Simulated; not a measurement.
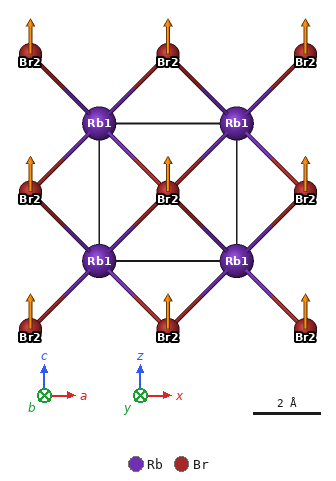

A crystal of RbBr (Pm-3m): the whole Br sublattice is shifted rigidly, along Cartesian [0 0 1], all else fixed. The picture shows the reference cell. The orange arrows give the direction of positive displacement. The picture is a ball-and-stick view of the cell of the calculation, seen along the b axis.

All numbers below come from DFT PBEsol, scalar-relativistic, plane waves, PAW. (plane-wave cutoff 420 eV; k-point mesh 6 × 6 × 6; occupations gaussian; smearing width 0.05 eV; no spin polarisation). Energies (free energies at the smearing named) are counted from the cell as listed in its source, which wasn't relaxed.

```
Rb Br
1.0
     4.12608    0.00000    0.00000
     0.00000    4.12608    0.00000
     0.00000    0.00000    4.12608
Rb Br
1 1
Direct
  0.00000 0.00000 0.00000
  0.50000 0.50000 0.50000
```

> Predict the energy profile (the displacement: −0.3000, −0.2250, −0.1500, −0.0750, 0.0000, 0.0375, 0.0750, 0.1125, 0.1500, 0.1875, 0.2250, 0.2625, 0.3000 Å).

```tsv
displacement (Å)	E − E(ref) (meV/cell)
−0.3000	29.9
−0.2250	16.7
−0.1500	7.4
−0.0750	1.8
0.0000	0.0
0.0375	0.5
0.0750	1.8
0.1125	4.1
0.1500	7.4
0.1875	11.6
0.2250	16.7
0.2625	22.8
0.3000	29.9
```

Points that are alike by symmetry were computed once.

The lowest computed point lies at the displacement 0.00 Å (0.0 meV/cell). A fit over the points gives a curvature at zero of about 0.65 eV/Å² per cell. The well is symmetric. At the highest point the shortest interatomic distance is 3.41 Å, against 3.57 Å in the reference. The distortion takes the space group from Pm-3m to P4mm.

Time and hardware: 9 of the runs behind this (PBEsol single point; inputs of 2 atoms) took 1.4 to 4 s of wall time each (median 3.7 s), on one thread (processor not recorded). Launch command: `dft run input.yaml --threads 1 --pin off --max-ram 1228MiB --backend cpu --events-out ev --progress --plain --runs-dir out`. The program was a development build.
